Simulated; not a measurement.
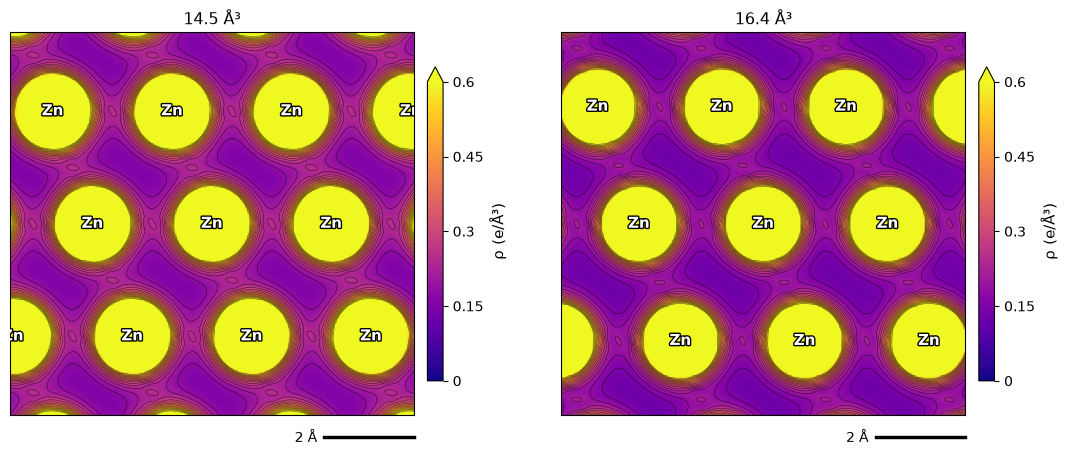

Zn. The valence electron density of cells scaled evenly to different volumes (given per atom above each panel), on the (010) plane of each (indices in the axes of the cell below), at one length scale and on one colour scale.

A structure from a database of computed crystals, not necessarily the ambient phase.

Level of theory: Kohn-Sham DFT of a periodic cell, PBEsol, built-in PAW.

The density is the valence pseudo-density of a PAW calculation; it isn't the true density close to the nuclei.

The largest cell:

```yaml
crystal:
  lattice:
    - [-1.59981, 1.59981, 1.59981]
    - [1.59981, -1.59981, 1.59981]
    - [1.59981, 1.59981, -1.59981]
  atoms:
    - { symbol: Zn, position: [0.00000, 0.00000, 0.00000] }
```

| volume (Å³/atom) | Zn–Zn contact in the plane (Å) | ρ at its midpoint (e/Å³) | pressure (GPa) | 
| --- | --- | --- | --- |
| 14.52 | 2.662 | 0.251 | −1.4 | 
| 15.14 | 2.699 | ? | ? | 
| 16.38 | 2.771 | 0.221 | −7.7 | 

Question: What values belong in the row with question marks?

Answer: Over the known rows ln ρ falls by 1.17 per Å of Zn–Zn distance (the line through the two), which gives 0.240 e/Å³ at 2.699 Å; the calculation gives 0.239 e/Å³. For the pressure, a straight line in volume between the neighbouring rows gives −3.5 GPa; the calculation gives −4.1, lower because pressure rises ever faster on compression.

Run times: 3 timed runs behind this (PBEsol single point) took 2.7 to 2.8 s of wall time each, on 2 threads of Intel Xeon at 2.5 GHz (Skylake/Cascade Lake). Launch command: `dft run input.yaml --threads 2 --pin off --max-ram 5632MiB --backend cpu --events-out ev --progress --plain --runs-dir out`. The hosts were shared, so the times are rough. The program was a development build.
